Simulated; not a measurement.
BiTe (space group Fm-3m, No. 225): coordinates from a relaxation with the program, DFT, LDA, PAW with the program's default frozen-core files, scalar-relativistic.

```
Bi Te
1.0
     6.34994    0.00000    0.00000
     0.00000    6.34994    0.00000
     0.00000    0.00000    6.34994
Bi Te
4 4
Direct
  0.00000 0.00000 0.00000
  0.00000 0.50000 0.50000
  0.50000 0.00000 0.50000
  0.50000 0.50000 0.00000
  0.50000 0.00000 0.00000
  0.50000 0.50000 0.50000
  0.00000 0.00000 0.50000
  0.00000 0.50000 0.00000
```

Bonds are taken as Bi–Te below 3.6 Å; no other contact counts. Simplification: prune 0- and 1-connected atoms, fold 2-connected ones into links.

Derive the underlying net.

The result is a uninodal 6-connected, three-periodic net: Bi and Te are 6-connected nodes. It is the pcu net, known from NaCl, ReO3 and the B-X framework of perovskite. It is a single net, without interpenetration.

```tsv
node	links	point symbol	coordination sequence
Bi and Te	6	4¹²·6³	6 18 38 66 102 146
```

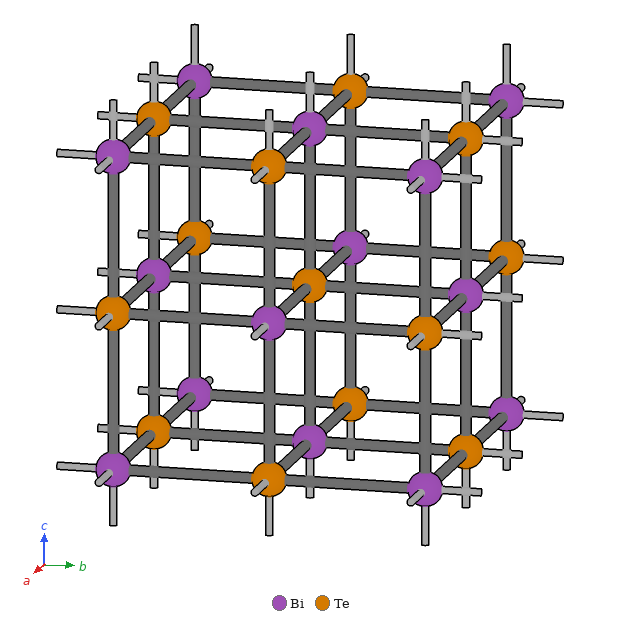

Nodes are coloured by element. Short stubs are edges that leave the cut-out.

The run behind this (2 atoms in its input) took 14 s (wall time) on one thread of AMD EPYC 7R43 (Zen 3), with a peak memory of 0.48 GiB. Command: `dft run input.yaml --threads 1 --pin off --max-ram 2048MiB --backend cpu --events-out ev --progress --plain --runs-dir out`. The host was shared, and the program was a development build.
